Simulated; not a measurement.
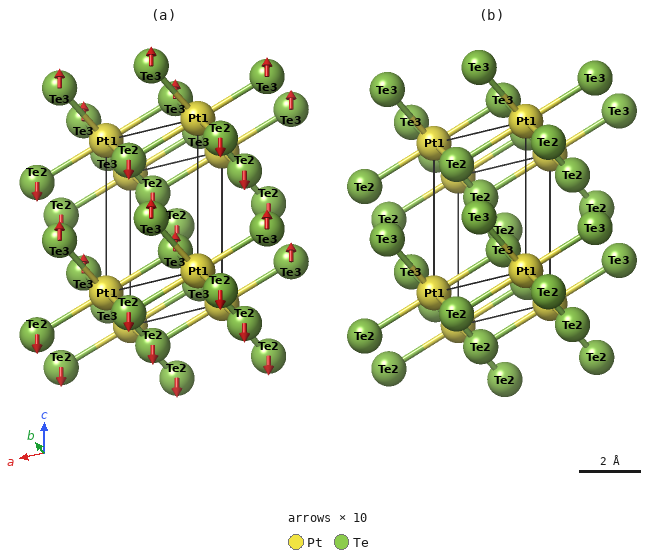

The structure of crystalline Te2Pt (set up in P-3m1) before (left) and after (right) a relaxation, at one scale. The red arrows give the displacements (the part carried along by the change of the cell is left out), magnified 10 times.

Style: ball-and-stick. Shown: the cell of the calculation, from a free direction.

The run lets cell and atoms move.

All numbers below come from Kohn-Sham DFT of a periodic cell, LDA, built-in PAW.

The input:
```yaml
crystal:
  lattice:
    - [4.01, 0.0, 0.0]
    - [-2.005, 3.4727618692, 0.0]
    - [0.0, 0.0, 5.201]
  atoms:
    - { symbol: Pt, position: [0.0, 0.0, 0.0] }
    - { symbol: Te, position: [0.6666666667, 0.3333333333, 0.75] }
    - { symbol: Te, position: [0.3333333333, 0.6666666667, 0.25] }
hamiltonian:
  xc: lda
  pseudopotentials: { kind: paw }
kpoints:
  mp_grid: { grid: [8, 8, 5] }
scf:
  occupations: { method: fermi_dirac, width: 0.05 }
output:
  forces: true
  stress: true
relax:
  f_tol: 0.01
  max_steps: 40
  cell: { stress_tol: 0.05 }
```

Command:
```bash
dft run input.yaml --threads 2 --pin off --max-ram 5632MiB --backend cpu --events-out ev --progress --plain --runs-dir out
```

Q: Describe what moved and what it gained.

A: The energy falls by 11.6 meV per atom in 4 accepted moves (6 points after the start). Largest force component: 0.59 eV/Å at the start, 0.00018 eV/Å at the end. Pressure: 1.94 GPa at the start and 0.00 GPa at the end. The line search rejected the trial step at point 1 of the run, counted from 0. The SCF was repeated once at an unchanged geometry on a basis and grid sized afresh for the cell, which shifted the energy by 0.1 meV per atom at most. The largest moves relative to the cell, 0.067 Å, are those of Te2 and Te3. Te3 goes along +c. Pt stays in place. The volume changes by −1.5 %, with a = b 4.010 → 4.018 Å (+0.2 %), c 5.201 → 5.103 Å (−1.9 %). Some distances before and after: Pt1–Te2 2.655 → 2.680 Å. The space group stays P-3m1 (No. 164). At step 1 the optimiser overshot: the energy rose above the start, and later steps came back. Cost: 18 s on 2 threads of Intel(R) Xeon(R) Platinum 8375C CPU @ 2.90GHz (Ice Lake), on a shared host, peak memory 0.42 GiB.

Limits of the set-up: without a dispersion correction the spacing of layers or molecules that only dispersion holds together is unreliable.
